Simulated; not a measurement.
System: SiO₂, space group P6_322 (No. 182).

Starting cell:
```
CELL_PARAMETERS angstrom
5.01202 0.00000 0.00000
-2.50601 4.34053 0.00000
0.00000 0.00000 8.53968
ATOMIC_POSITIONS crystal
Si 0.66667 0.33333 0.93703
Si 0.66667 0.33333 0.56297
Si 0.33333 0.66667 0.06297
Si 0.33333 0.66667 0.43703
O 0.00000 0.41146 0.00000
O 0.41146 0.41146 0.50000
O 0.58854 0.00000 0.50000
O 0.58854 0.58854 0.00000
O 0.00000 0.58854 0.50000
O 0.66667 0.33333 0.75000
O 0.33333 0.66667 0.25000
O 0.41146 0.00000 0.00000
```

Calculation: proper piezoelectric stress tensor of an insulator from Berry phases at small strains, Voigt columns xx yy zz yz xz xy, Cartesian axes of the cell vectors; plane waves with PAW datasets, Γ-centred k mesh. Level: LDA, no spin polarisation.

- wave cutoff: 420 eV
- k mesh: 6×6×4
- occupations: fixed
- pressure: 0 GPa
- ions: clamped
- strain amplitude: 0.002

Predict the piezoelectric tensor e in Voigt notation.

The largest components, equal in size at 0.036 C/m², are e14 and e25. Two components exceed 1 % of the largest: e14 = 0.036, e25 = −0.036 C/m².

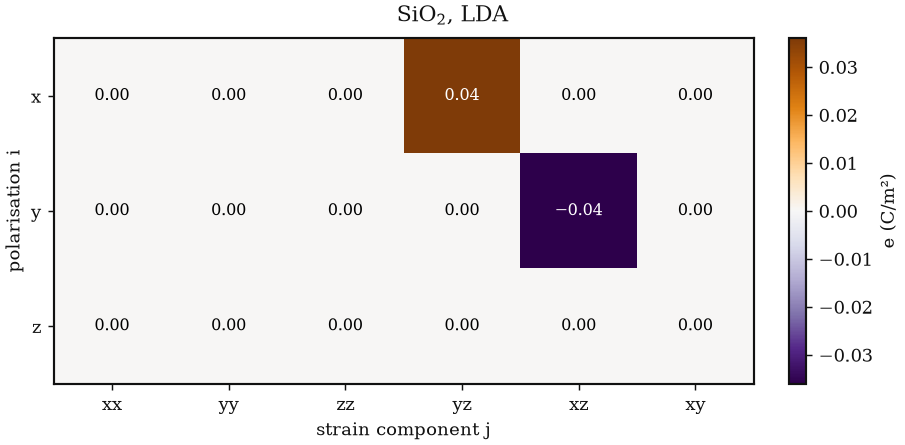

The LDA elastic-constant run behind this (12 atoms in its input) took 98 s (wall time) on 4 threads of Intel Xeon Platinum 8375C (Ice Lake), with a peak memory of 0.82 GiB. Launch command: `dft run input.yaml --threads 4 --pin off --max-ram 12288MiB --backend cpu --events-out ev --progress --plain --runs-dir out`. The host was shared, and the program was a development build.
